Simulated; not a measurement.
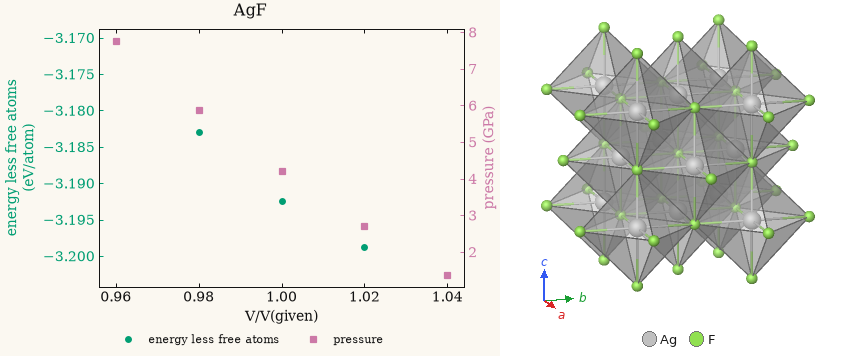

The figure shows the energy less free atoms and pressure against V/V(given) for AgF, space group Fm-3m (No. 225). The conventional cell is drawn beside the plot.

Cell as given: a = 3.479 Å, b = 3.479 Å, c = 3.479 Å, α = 60.00°, β = 60.00°, γ = 60.00°; 2 atoms.

Computed with an electronic-structure code: periodic Kohn-Sham DFT of a crystal at fixed atoms, scaled to the stated factor times the given cell; pressure positive in compression, energy less spherical unpolarised free atoms. Level: PBE.

```csv
setting,value
method,all-electron LAPW
relativity,scalar
k mesh,11×11×11
occupations,Fermi–Dirac
smearing width,0.02 eV
basis error target,1 (meV/atom)
nucleus,Gaussian
```

V(given) is 14.89 Å³/atom.

What does the energy less free atoms do across the range?

Answer. It falls from −3.1704 eV/atom at V/V(given) 0.96 to −3.2026 eV/atom at 1.04.

How does the pressure vary with V/V(given)?

Answer. It falls from 7.769 GPa at V/V(given) 0.96 to 1.371 GPa at 1.04.

Limits of the calculation: the volumes run don't bracket the minimum of the energy, so any equilibrium value is extrapolated.

The computed values:

| V/V(given) | energy less free atoms (eV/atom) | pressure (GPa) |
| --- | --- | --- |
| 0.96 | −3.1704 | 7.769 |
| 0.98 | −3.1830 | 5.884 |
| 1.00 | −3.1924 | 4.211 |
| 1.02 | −3.1988 | 2.709 |
| 1.04 | −3.2026 | 1.371 |

Run times: 5 timed runs behind this (inputs of 2 atoms) took 5.8 to 11 s of wall time each (median 6.8 s), on one thread (processor not recorded). The program was a development build.
